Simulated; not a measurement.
Consider Sc2C.

Space group P-3m1. The cell comes from a database of computed structures, not from a measurement.

```
Sc C
1.0
     3.33284    0.00000    0.00000
    -1.66642    2.88632    0.00000
     0.00000    0.00000    5.64987
Sc C
2 1
Direct
  0.66667 0.33333 0.71756
  0.33333 0.66667 0.28244
  0.00000 0.00000 0.50000
```

Computed with an electronic-structure code, DFT PBE, scalar-relativistic, plane waves, PAW.

> What makes up the frontier states of this crystal?

The calculation finds no gap at the Fermi level. The states at the Fermi level: Sc 3d (85 %) by Löwdin projection on a minimal orbital set; in space Sc about 85 % and C about 15 %.

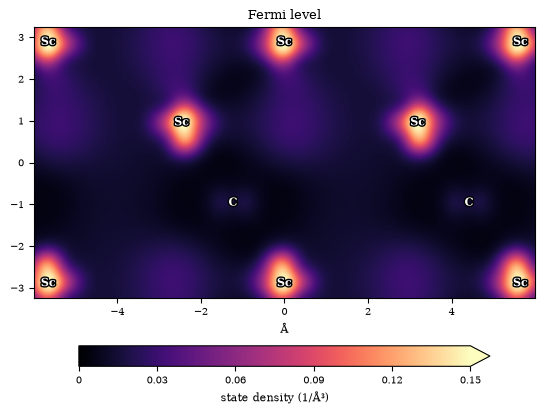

Computed densities of these states (window −0.25 to +0.25 eV about the Fermi level) on the (110) plane of the conventional cell.

The plotted fields are those of the smooth pseudo-waves, so they aren't physical inside the PAW spheres.

Cost: of two timed runs behind this (inputs of 3 atoms), the shorter needed 3 s of wall time and the longer 22 s, on one thread of Intel Xeon 6975P-C (Granite Rapids). The hosts were shared, and the program was a development build.
